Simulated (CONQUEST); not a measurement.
**Energy of HfC along an even scaling of the cell**

System: HfC (Fm-3m, 4 atoms in the cell).
Method: Kohn-Sham DFT of a periodic cell, PBE, PseudoDojo NC PBE, no spin polarisation (CONQUEST 1.3).

The 7 runs differ only in the geometry, by an even scaling of the cell at fixed fractional positions. The structure derives from an entry of the Crystallography Open Database.

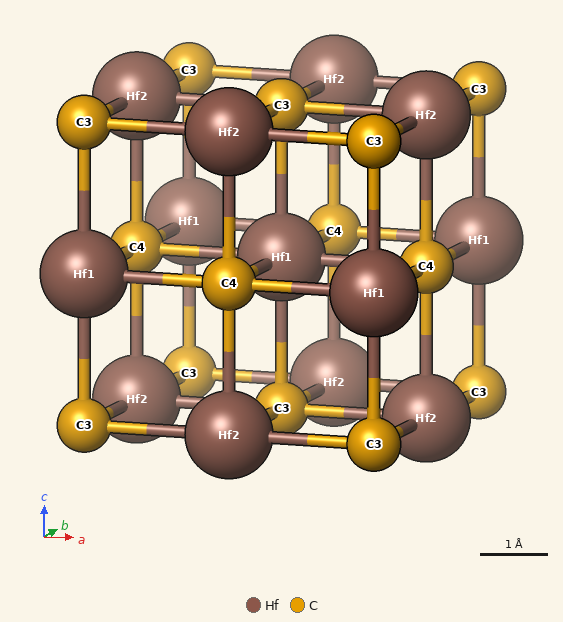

Figure 1. The structure of run 4 (ball-and-stick view of the cell 2 times as large as that of the calculation, set on its symmetry axes, seen slightly off an axis; atoms are numbered from 1 in the order of the input).

### Input of run 4
```
IO.Title HfC
IO.Coordinates coords.dat
IO.FractionalAtomicCoords T
IO.Iprint 2
IO.Iprint_init 1
General.NumberOfSpecies 2
General.PseudopotentialType hamann
AtomMove.TypeOfRun static
AtomMove.FullStress T
Grid.PointsAlongX 32
Grid.PointsAlongY 32
Grid.PointsAlongZ 48
DM.SolutionMethod diagon
Diag.MPMesh T
Diag.GammaCentred T
Diag.MPMeshX 8
Diag.MPMeshY 8
Diag.MPMeshZ 6
Diag.kT 0.00183747
minE.SCTolerance 1e-6
SC.MaxIters 100
IO.AtomChargeOutput T
%block ChemicalSpeciesLabel
1 178.490 Hf
2 12.010 C
%endblock
```

Command:
```bash
OMP_NUM_THREADS=1 Conquest
```

Lattice vectors (Å) and fractional positions of run 4:
```
   3.288047    0.000000    0.000000
   0.000000    3.288047    0.000000
   0.000000    0.000000    4.650000
Hf  0.000000  0.000000  0.500000
Hf  0.500000  0.500000  0.000000
C   0.000000  0.000000  0.000000
C   0.500000  0.500000  0.500000
```

Run 2 has the same physical settings and fractional positions; its lattice vectors (Å) are:
```
   3.243608    0.000000    0.000000
   0.000000    3.243608    0.000000
   0.000000    0.000000    4.587154
```

### Results, with one run withheld

```tsv
run	volume per atom (Å³)	free energy per atom, from the lowest run given (meV)	pressure (GPa)
1	11.814	44.47	18.11
2	12.065	?	?
3	12.317	5.58	6.60
4	12.568	0.00	1.12
5	12.819	1.46	−3.11
6	13.071	9.62	−7.72
7	13.322	25.07	−11.67
```

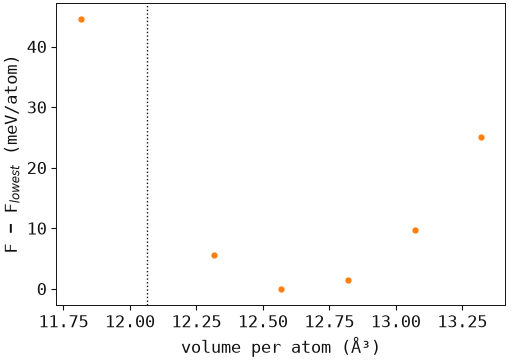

Figure 2. Free energy per atom of the runs given; the dotted line marks run 2.

Estimate the energy of run 2 from the others.

A cubic polynomial in V^(−2/3) (the Birch–Murnaghan form), fitted to the 6 runs given, misses them by at most 0.34 meV per atom. With x = V^(−2/3) − 0.18433 Å⁻², it reads F = −0.57557 + 29.991 x + 6.2881e+05 x² − 2.8133e+05 x³ (meV per atom). At run 2 it gives 20.48 meV per atom, and the run itself gives 20.83. The slope of the fit gives a pressure −dF/dV of 12.22 GPa there, and the run prints 12.43 GPa. The two needn't agree exactly: the fit is approximate, and the printed stress carries an error of its own. The fit has its minimum at 12.638 Å³ per atom, where V d²F/dV² gives 241 GPa: the bulk modulus at this level, since symmetry fixes the shape and the positions.

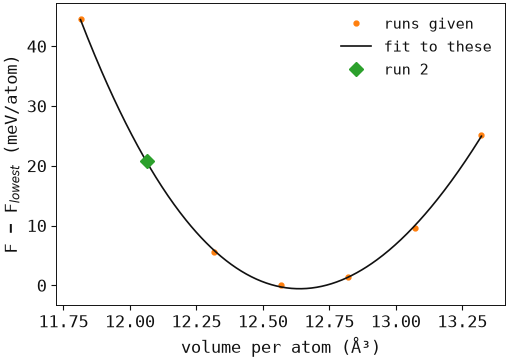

Figure 3. The fit and the withheld run.

### Some lines of the output (run 2)
```
[...]
          DFT Total Energy                 :      -124.862074075215716 Ha
          Free Energy (E-TS)               :      -124.976806496592800 Ha
          DFT Total Energy                 :      -124.976225159042414 Ha
          Free Energy (E-TS)               :      -124.976674360487905 Ha
          DFT Total Energy                 :      -124.976403338086470 Ha
          Free Energy (E-TS)               :      -124.976604800763781 Ha
          DFT Total Energy                 :      -124.976429342815365 Ha
          Free Energy (E-TS)               :      -124.976596112080202 Ha
          DFT Total Energy                 :      -124.976432316827243 Ha
          Free Energy (E-TS)               :      -124.976596647033347 Ha
          DFT Total Energy                 :      -124.976432938760041 Ha
      | Free Energy as E-TS      =      -124.976596647033347 Ha
      |* DFT total energy        =      -124.976432938760041 Ha
    force: Average pressure:     12.42751571 GPa
```

Notes: Spin–orbit coupling is left out, which matters for Hf. With a small basis of atomic orbitals these values can differ much from converged plane-wave results.

Time and hardware: 7 timed runs behind this (PBE equation of state) needed 4 to 5.1 min of wall time each (median 4.4 min), on one thread of AMD EPYC 7R13 (Zen 3). The hosts were shared with other jobs, which can slow a run.
